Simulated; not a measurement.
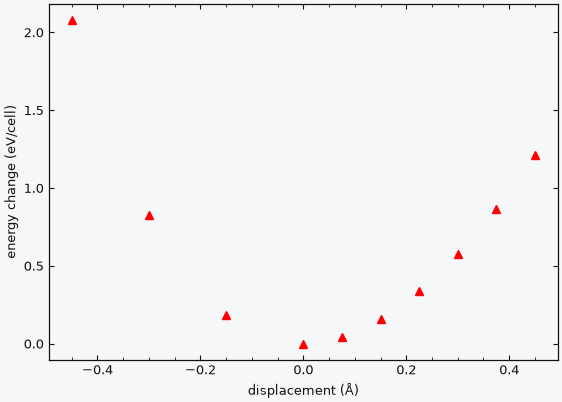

Plotted: energy change against displacement.

Calculation: one atom of a crystal moved along a line, all else fixed, by plane-wave density functional theory with PAW datasets, free energies less that of the undisturbed cell; scalar-relativistic. Level: PBEsol, no spin polarisation.

For which of these solids was it computed?
A. CoPdO₂, R-3m (No. 166), 10.1 Å³/atom, direction [0.57735, 0.57735, 0.57735], moved atom 1
B. Nb₂O₅, C2 (No. 5), 11.0 Å³/atom, direction [0.57735, 0.57735, 0.57735], moved atom 4
C. AlCo, Pm-3m (No. 221), 11.2 Å³/atom, direction [0.57735, -0.57735, -0.57735], moved atom 1

Answer. B, Nb₂O₅: energy change from 0.00 eV/cell to 2.08 eV/cell. The others give: CoPdO₂, energy change from 0.0000 eV/cell to 0.5502 eV/cell; AlCo, energy change from 0.0000 eV/cell to 0.0525 eV/cell.

For AlCo, limits of the calculation: no spin polarisation, a magnetic state may lie lower.

For CoPdO₂, limits of the calculation: no spin polarisation, a magnetic state may lie lower.

Timing: 18 of the runs behind this (PBEsol single point; inputs of 4 to 8 atoms) took 21 s to 2.6 min of wall time each (median 34 s), on 1 to 2 threads of Intel Xeon 6975P-C (Granite Rapids) or Intel Xeon Platinum 8259CL (Skylake/Cascade Lake). The hosts were shared, so the times are rough. The program was a development build.
